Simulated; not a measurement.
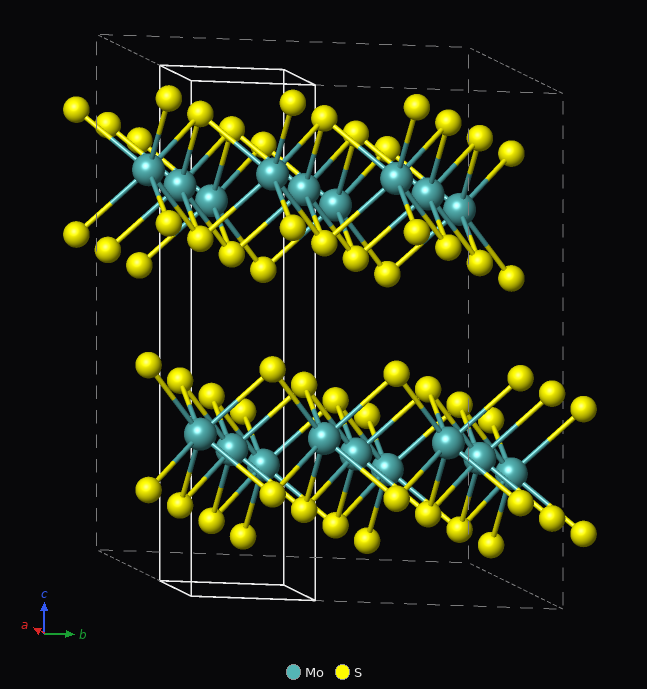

Ball-and-stick representation of a periodic structure, projected from a general direction. The conventional unit cell (solid box) is repeated to 3×3×1 cells. Some atoms of the next cells are drawn as well.

MoS2, space group P6_3/mmc (No. 194), a = 3.18 Å, b = 3.18 Å, c = 12.82 Å, α = 90.00°, β = 90.00°, γ = 120.00°.

All computed values are from DFT r2SCAN, scalar-relativistic, plane waves, PAW. Settings: a kinetic-energy cutoff of 500 eV, an 8×8×2 mesh of k-points, Gaussian smearing of 0.05 eV, collinear spins.

### What is the band gap, if any?

A semiconductor at this level, with a gap of 1.28 eV on the k-mesh (the true edges may lie between mesh points, so the gap can be somewhat smaller).

Origin of the cell: a structure as deposited in the Crystallography Open Database. It was relaxed at fixed volume with DFT r2SCAN, scalar-relativistic, plane waves, PAW.

Cost: the r2SCAN fixed-volume relaxation behind this (6 atoms in its input) took 27 s of wall time on 4 threads of Arm Neoverse V1, with a peak memory of 0.76 GiB. The host was shared, and the program was a development build.
